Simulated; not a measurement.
## Single-point calculation, with input and output: Pt5Se12 (part 1 of 2)

Pt5Se12 (slab, 17 atoms in the cell), computed with DFT PBEsol, scalar-relativistic, plane waves, PAW, no spin polarisation.

The structure derives from an entry of the Crystallography Open Database. It belongs to a series of runs on one base structure; here: (1 0 2) slab cut from the bulk. Figures and captions count atoms from 1; the log counts them from 0 in places.

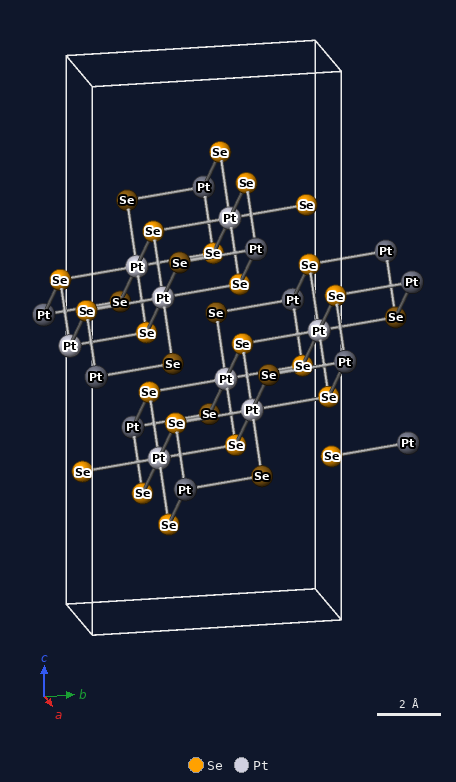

Fig. 1: The input geometry (ball-and-stick view of the cell of the calculation, with the vacuum cut short, seen slightly off an axis; neighbours outside the cell are drawn fainter). An atom can appear more than once, as a periodic image. Near neighbours in the periodic cell (some may lie outside the picture): Se has 2 Pt at 2.51 Å; Se has 1 Pt at 2.51 Å; Pt has 6 Se at 2.51 Å; Se has 3 Pt at 2.51 Å.

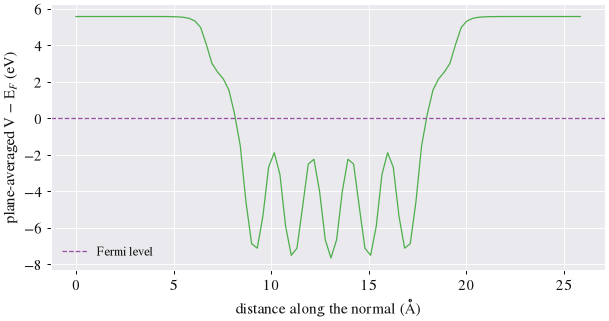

Fig. 2: Plane average of the electrostatic potential energy of an electron across the cell, from the Fermi level. The vacuum level lies 5.59 eV above the Fermi level.

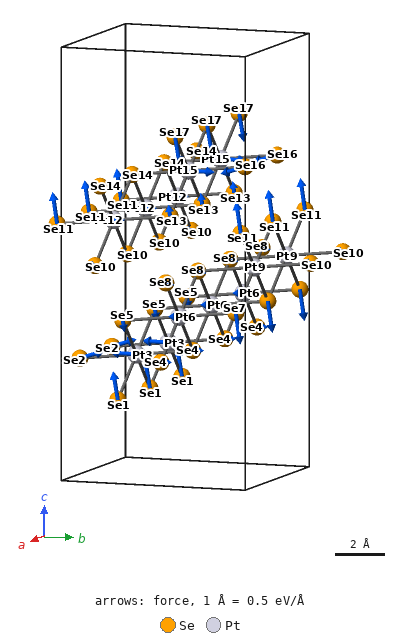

Fig. 3: Forces on the atoms as blue arrows (ball-and-stick view of the 2 × 1 repeat of the cell, with the vacuum cut short, seen slightly off an axis; bonded neighbours outside the cell are drawn too; atoms are numbered from 1 in the order of the input). The largest act on Se7, Se11 (0.67 eV/Å); Se1, Se17 (0.61 eV/Å); Pt3, Pt15 (0.58 eV/Å); Se2, Se16 (0.57 eV/Å), among others. The geometry is not a stationary point of this energy.

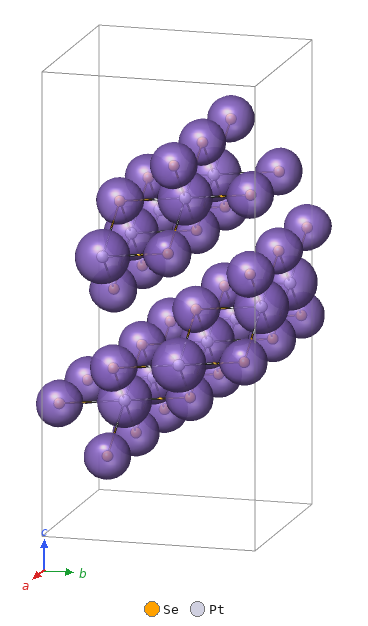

Fig. 4: Isosurface of the valence electron density at 0.8 e/Å³ (purple), seen slightly off an axis. Sticks mark near contacts. At this value the density breaks into separate islands; it holds about 75 % of the electrons treated as valence (semicore included). It is pinched off along the Pt–Se (2.51 Å) contacts. On the grid the lowest density along these lines, outside the cores, is 0.57 e/Å³ (Pt–Se, 2.51 Å). The plotted fields are those of the smooth pseudo-waves, so they aren't physical inside the PAW spheres.

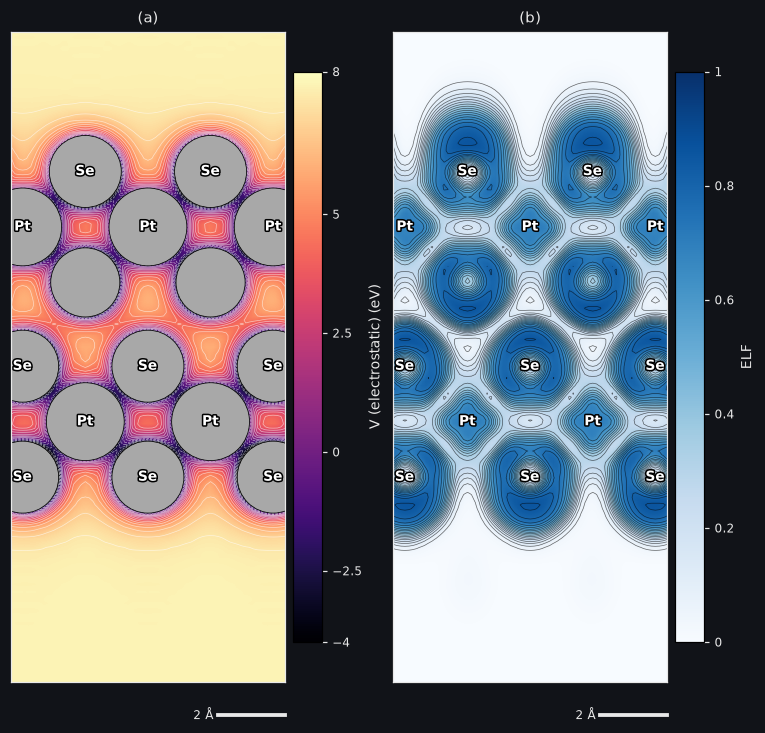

Fig. 5: (a) electrostatic potential (local pseudopotential plus Hartree) felt by an electron; (b) electron localisation function on the (010) plane of the calculation cell, a cut from vacuum to vacuum. Grey discs, where drawn, cover atomic cores. Pt–Se (2.51 Å): the ELF is about 0.50 at the midpoint. The strong features right at Pt lie inside the PAW spheres (semicore, d or f shells) and say nothing about bonding.

The input and output of the run follow.

## Input
```yaml
crystal:
  lattice:
    - [3.7607248992, 0.0, 0.0]
    - [0.0, 8.1290185437, 0.0]
    - [0.0, 0.0, 26.1245932298]
  atoms:
    - { symbol: Se, position: [0.0, 0.3073275223, 0.2870858097] }
    - { symbol: Se, position: [0.5, 0.0137117495, 0.3399934553] }
    - { symbol: Pt, position: [0.5, 0.3210392717, 0.350831706] }
    - { symbol: Se, position: [0.5, 0.628366794, 0.3616699567] }
    - { symbol: Se, position: [0.0, 0.3347510212, 0.4145776023] }
    - { symbol: Pt, position: [0.0, 0.6420785435, 0.425415853] }
    - { symbol: Se, position: [0.0, 0.9494060657, 0.4362541037] }
    - { symbol: Se, position: [0.5, 0.655790293, 0.4891617493] }
    - { symbol: Pt, position: [0.5, 0.9631178152, 0.5] }
    - { symbol: Se, position: [0.5, 0.2704453375, 0.5108382507] }
    - { symbol: Se, position: [0.0, 0.9768295647, 0.5637458963] }
    - { symbol: Pt, position: [0.0, 0.284157087, 0.574584147] }
    - { symbol: Se, position: [0.0, 0.5914846092, 0.5854223977] }
    - { symbol: Se, position: [0.5, 0.2978688365, 0.6383300433] }
    - { symbol: Pt, position: [0.5, 0.6051963587, 0.649168294] }
    - { symbol: Se, position: [0.5, 0.912523881, 0.6600065447] }
    - { symbol: Se, position: [0.0, 0.6189081082, 0.7129141903] }
basis:
  ecutwfc: 420
kpoints:
  mp_grid: { grid: [9, 5, 1] }
hamiltonian:
  xc: pbesol
scf:
  occupations: { method: gaussian, width: 0.1 }
output:
  forces: true
  stress: true
  eigenvalues: true
  write_density: true
  write_potential: true
  elf: true
  volumetric_format: npy
efield:
  axis: 3
  dipole_correction: true
  ramp_width: 0.04
```

Command:
```bash
dft run input.yaml --threads 4 --pin off --max-ram 10240MiB --backend cpu --events-out ev --progress --plain --runs-dir out
```

## Log
```
Engine: dft, x86_64-unknown-linux-gnu
Pseudopotentials: kind: paw
Pseudopotential: Se, paw, valence charge 16, recommended cutoff 420 eV (normal), Se.paw
Pseudopotential: Pt, paw, valence charge 18, recommended cutoff 420 eV (normal), Pt.paw
Functional definition: PBEsol
  exchange = pbesol_x
  correlation = pbesol_c
Crystal: 17 atoms, lattice volume = 798.655 Å³
Basis set: ecut = 420 eV, 15649 PW (Γ), exchange–correlation on 54×120×360 points (8 copies of the dense FFT grid, shifted against one another)
Bands: 170, of which v1, the nominal top of the filled ones, is band 141 counted from 1 (140 counted from 0)
Symmetry: 2 space group operations
k-points: 15 of 45 (time reversal used)
Non-local potential: Se, projectors of the file, l = 0: 2, l = 1: 2, l = 2: 3, l = 3: 1
Non-local potential: Pt, projectors of the file, l = 0: 3, l = 1: 2, l = 2: 2, l = 3: 1
PAW form: soft (Blöchl's): semilocal exchange-correlation on the pseudo side does not see the compensation charge
PAW frozen core: Se, regenerated for the run's functional, and the local potential with it (the file was generated under x = pbe(κ = 0.804, μ = 0.2195149727645171), c = pbe(β = 0.06672455060314922))
PAW frozen core: Pt, regenerated for the run's functional, and the local potential with it (the file was generated under x = pbe(κ = 0.804, μ = 0.2195149727645171), c = pbe(β = 0.06672455060314922))
PAW one-centre angular grid: Se, 590 points (default); XC on 64 Gauss nodes
PAW one-centre angular grid: Pt, 590 points (default); XC on 64 Gauss nodes
Initial density: superposition of atomic densities (neutral atoms: chi_scale 0, normalization atom), corrected by the library's trained network
Initial wavefunctions: pseudopotential atomic-orbital guess
Functional: x = pbesol(κ = 0.804, μ = 0.12345679012345678), c = pbesol(β = 0.046)
SCF iter   1: F=—  HF=-127012.807506 eV  |F-HF|=—  |Δ(HF+E_count)|=         —  Δρ=3.29e-3  dr2=2.83e-1  ethr=1.77e-3  p=0.000 e·Å  D=3.48e-12 V/Å  ΔV_dip=-0.00 eV  dr2_dipole=4.94e-7  V_vac-E_F(+/−)=5.47/5.47 eV  ⟨swp⟩=6.9  Hψ=9721  notcnv=0  defer=146
efield: sawtooth ramp at fractional position 0.9800 (placed from the atoms, in the widest stretch of the axis that holds none; the zero of the levels goes with the place), width 0.0400; the density the first Hamiltonian is built on has a dipole p = 0.000 e·Å; the dipole correction subtracts the counter field D = 3.48e-12 V/Å, which shifts the + side's vacuum level by -0.00 eV against the − side's; the planar-averaged density in the ramp window peaks in size at 6.0e-6 e/Å³
preconditioner: auto → LDOS  [metal: Δε(μ)=0.026 eV  Ē_g=9.628 eV  σ=0.100 eV  W_gap=0.14  n_scr=164 (ndim 8)  ℏωp=14.5 eV  f_vac=0.537  D(μ)=9.99/eV (n_scr^D=34)  β→1.0]
SCF iter   2: F=—  HF=-127012.791471 eV  |F-HF|=—  |Δ(HF+E_count)|=   1.60e-2  Δρ=1.68e-3  dr2=4.71e-2  ethr=1.00e-4  p=0.000 e·Å  D=8.04e-6 V/Å  ΔV_dip=-0.00 eV  dr2_dipole=8.88e-7  V_vac-E_F(+/−)=5.57/5.57 eV  ⟨swp⟩=3.0  Hψ=5331  notcnv=0  defer=323
SCF iter   3: F=—  HF=-127012.783526 eV  |F-HF|=—  |Δ(HF+E_count)|=   7.95e-3  Δρ=9.45e-4  dr2=2.31e-2  ethr=1.67e-5  p=0.000 e·Å  D=3.78e-6 V/Å  ΔV_dip=-0.00 eV  dr2_dipole=4.22e-11  V_vac-E_F(+/−)=5.57/5.57 eV  ⟨swp⟩=2.0  Hψ=4312  notcnv=0  defer=323
SCF iter   4: F=—  HF=-127012.780836 eV  |F-HF|=—  |Δ(HF+E_count)|=   2.69e-3  Δρ=4.46e-4  dr2=5.46e-3  ethr=8.20e-6  p=-0.000 e·Å  D=-1.12e-6 V/Å  ΔV_dip=0.00 eV  dr2_dipole=1.09e-7  V_vac-E_F(+/−)=5.57/5.57 eV  ⟨swp⟩=2.0  Hψ=2954  notcnv=0  defer=323
SCF iter   5: F=—  HF=-127012.780128 eV  |F-HF|=—  |Δ(HF+E_count)|=   7.08e-4  Δρ=1.54e-4  dr2=5.89e-4  ethr=1.94e-6  p=-0.000 e·Å  D=-7.94e-9 V/Å  ΔV_dip=0.00 eV  dr2_dipole=5.59e-9  V_vac-E_F(+/−)=5.58/5.58 eV  ⟨swp⟩=2.0  Hψ=2995  notcnv=0  defer=323
SCF iter   6: F=—  HF=-127012.780068 eV  |F-HF|=—  |Δ(HF+E_count)|=   5.97e-5  Δρ=4.04e-5  dr2=3.18e-5  ethr=2.09e-7  p=-0.000 e·Å  D=-2.60e-7 V/Å  ΔV_dip=0.00 eV  dr2_dipole=1.58e-9  V_vac-E_F(+/−)=5.59/5.59 eV  ⟨swp⟩=2.0  Hψ=3039  notcnv=0  defer=323
SCF iter   7: F=—  HF=-127012.779811 eV  |F-HF|=—  |Δ(HF+E_count)|=   2.57e-4  Δρ=1.42e-5  dr2=2.94e-6  ethr=1.13e-8  p=0.000 e·Å  D=6.66e-9 V/Å  ΔV_dip=-0.00 eV  dr2_dipole=1.73e-10  V_vac-E_F(+/−)=5.59/5.59 eV  ⟨swp⟩=2.0  Hψ=3195  notcnv=0  defer=282
SCF iter   8: F=—  HF=-127012.779812 eV  |F-HF|=—  |Δ(HF+E_count)|=   9.21e-7  Δρ=5.24e-6  dr2=3.86e-7  ethr=1.04e-9  p=0.000 e·Å  D=5.92e-9 V/Å  ΔV_dip=-0.00 eV  dr2_dipole=6.60e-12  V_vac-E_F(+/−)=5.59/5.59 eV  ⟨swp⟩=2.0  Hψ=3114  notcnv=0  defer=279
SCF iter   9: F=-127012.779812 eV  HF=-127012.779812 eV  |F-HF|=3.23e-8  |Δ(HF+E_count)|=   2.14e-7  Δρ=2.14e-6  dr2=9.31e-8  ethr=3.55e-11  p=0.000 e·Å  D=2.38e-8 V/Å  ΔV_dip=-0.00 eV  dr2_dipole=1.71e-11  V_vac-E_F(+/−)=5.59/5.59 eV  ⟨swp⟩=22.4  Hψ=21753  notcnv=0
SCF 1 converged in 9 iterations: F = -127012.779812 eV  dr2 = 9.31e-8
  greatest PAW one-centre occupation: 1.000 electrons in one spin orbital (limit 2), on the Pt atom at site 5 (counted from 0), in its partial waves of l = 0
WARN: The input density's exchange-correlation potential varies sharply where the density is thin. Do not read a vacuum level from v_tot or v_xc, or from such a field of the output density. On a cell that repeats whose density bears no net charge and no dipole along the vacuum's axis use v_es (v_loc + v_h of the components); under efield.dipole_correction with no amplitude use v_es + v_field, which holds any external_charges[].barrier, or the levels of the report's work_function block, which leave it out; under a non-zero efield.amplitude the vacuum is tilted and has no level; on a cell that repeats and bears such a dipole with no correction it is tilted too, and efield.dipole_correction with no amplitude gives each side of its ramp a level where efield: is served; in a cell that repeats whose density bears a net charge (total_charge, or a fill off its count) it is curved and has none; of a slab under crystal.periodic whose density bears no net charge use v_es, which has a level on each side, short of where the two are joined; of another it falls or rises all the way out and has none; of a slab beside external_charges read slab_vacuum_level instead, which it has where they leave it neutral. The grid or the basis barely resolves most such structure, and the values can differ between equally converged runs; as a rule a tighter scf.convergence.dr2_threshold does not remove it. Where the density itself ripples (under the LDA too) a higher basis.ecutwfc lessens it. The files hold the spikes' plane waves up to the density's cutoff. Files: v_tot and the like, and their columns of v_z.tsv (output.write_potential); v_xc and the like, and their columns of v_comp_z.tsv (output.write_potential_components); where files of the output density stand in their place, no point of their own thin density is over the threshold below, and this is of outcome.potential() and, of a run that writes arrays (npy), the arrays of these names. Measured: with its Gaussian average of σ = 0.25 Å subtracted twice, the exchange-correlation potential is over 0.1 eV at 1 of the grid points where the equally averaged density (valence and model cores) is under 1e-3 e/Å³, and 0.106 eV at the most among them, at an averaged density of 5.7e-8 e/Å³. See output.write_potential in the manual, Limitations
SCF converged after 9 iterations
Free energy (F): -127012.779812 eV
Harris-Foulkes:  -127012.779812 eV  (|F-HF|=3.23e-8)
Internal energy: -127012.726008 eV  (E = F + TS)
E sigma→0 (E₀):  -127012.752910 eV
Entropy (-TS):   -0.053805 eV (-3.165 meV/atom)
Fermi energy:    2.158409 eV
Dipole field:    D = 0.000003 V/Å  (p = 0.000012 e·Å, saw-weighted, corrected)
Work function:   Φ+ = 5.5877 eV   Φ− = 5.5878 eV
Levels:          The Fermi level and band energies are counted from a zero that moves with the ramp; work functions are not
```

Cost: the PBEsol single point behind this (17 atoms in its input) took 45 s (wall time) on 4 threads of Intel Xeon 6975P-C (Granite Rapids), with a peak memory of 3.5 GiB. The host was shared with other jobs. The program was a development build.
